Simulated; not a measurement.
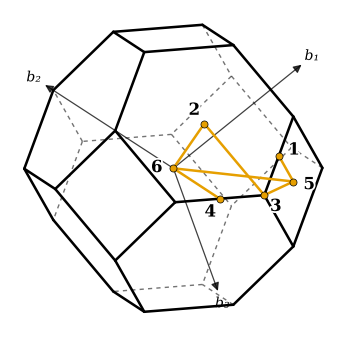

Crystal: ZrS2, the input geometry of an electronic-structure calculation (not necessarily at equilibrium); the starting structure was generated, so it need not be a known form of this composition. The first Brillouin zone of a face-centred cubic lattice (cF; extended symbol cF2) is drawn with its special points numbered. The drawing is computed from the coordinates (standard cell, symmetry found to 0.002 Å).

a = 6.257 Å, b = 6.257 Å, c = 6.257 Å, α = 90.00°, β = 90.00°, γ = 90.00°.

Labels and path follow the convention of Hinuma et al. (2017), as computed by seekpath; the arrows show the directions of the reciprocal primitive vectors b₁, b₂, b₃, in which coordinates are given.

Which special point is each number?

```json
{"no.": "1", "label": "U", "coordinates": "(5/8, 1/4, 5/8)"}
{"no.": "2", "label": "L", "coordinates": "(1/2, 1/2, 1/2)"}
{"no.": "3", "label": "W", "coordinates": "(1/2, 1/4, 3/4)"}
{"no.": "4", "label": "K", "coordinates": "(3/8, 3/8, 3/4)"}
{"no.": "5", "label": "X", "coordinates": "(1/2, 0, 1/2)"}
{"no.": "6", "label": "Γ", "coordinates": "(0, 0, 0)"}
```

The PBE single point behind this (3 atoms in its input) took 0.83 s of wall time on 2 threads of Intel Xeon Platinum 8559C (Emerald Rapids). Launch command: `dft run input.yaml --threads 2 --pin off --max-ram 2211MiB --backend cpu --events-out ev --progress --plain --runs-dir out`. The host was shared, so the time is rough. The program was a development build.
